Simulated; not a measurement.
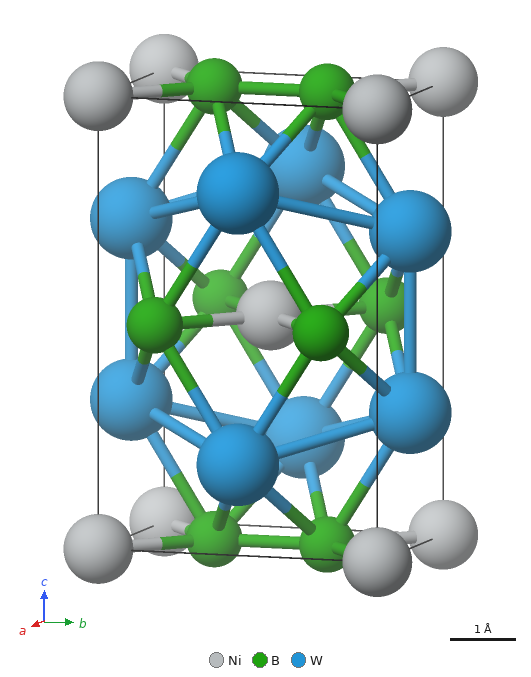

The figure gives a ball-and-stick picture of the atoms, viewed slightly off an axis. The parallelepiped is the conventional unit cell. Cell: a = 3.20 Å, b = 4.57 Å, c = 7.10 Å, α = 90.00°, β = 90.00°, γ = 90.00°.

The model was built from a structure listed in the Materials Project. Earlier steps of the study may have refined or changed the cell and positions. A calculation with the program used it as input.

**Describe the crystal.**

This is NiB₂W₂. Its lattice is body-centred orthorhombic, its space group Immm (No. 71). It has 10 atoms to the cell (2 Ni, 4 B, 4 W). About every Ni there are four B in a distorted square planar arrangement at about 2.1 Å. The B atoms are each bonded to six W, two Ni and one B (about 2.3 to 2.5 Å to W, 2.1 Å to Ni, 1.9 Å to B). Some metal-metal contacts may not be counted. The bonds build a three-dimensional framework.

The numbers come from DFT PBE, scalar-relativistic, plane waves, PAW, using plane waves up to 420 eV, k-points about 0.17 Å⁻¹ apart, Gaussian smearing of 0.1 eV, no spin polarisation (a spin-restricted run, not always the ground state).

**What is the band gap, if any?**

No gap: in this calculation bands cross the Fermi level.

**What does a Bader analysis give?**

Ni -0.26 e; B -0.71 e; W +0.84 e.

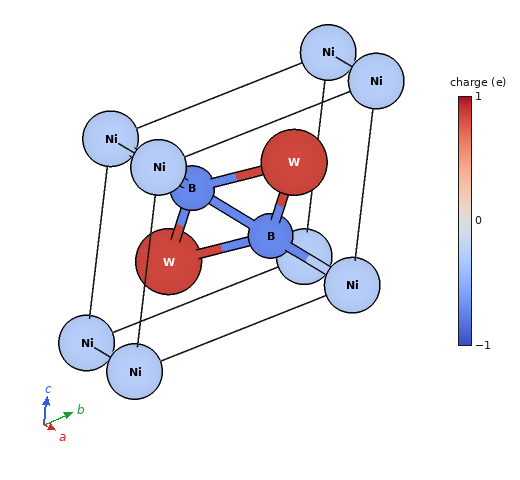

The atoms coloured by those charges. The run's cell of 5 atoms is drawn in a reduced setting, so axes and origin can differ from the first picture.

**Does the calculation find this structure at rest?**

Yes. All forces vanish to within 0.01 eV/Å. The pressure is 0.0 GPa, close to zero.

The PBE single point behind this (5 atoms in its input) took 2.9 min (wall time) on one thread of Arm Neoverse V2. Launch command: `dft run input.yaml --threads 1 --pin off --max-ram 2560MiB --backend cpu --events-out ev --progress --plain --runs-dir out`. The host was shared with other jobs. The program was a development build.
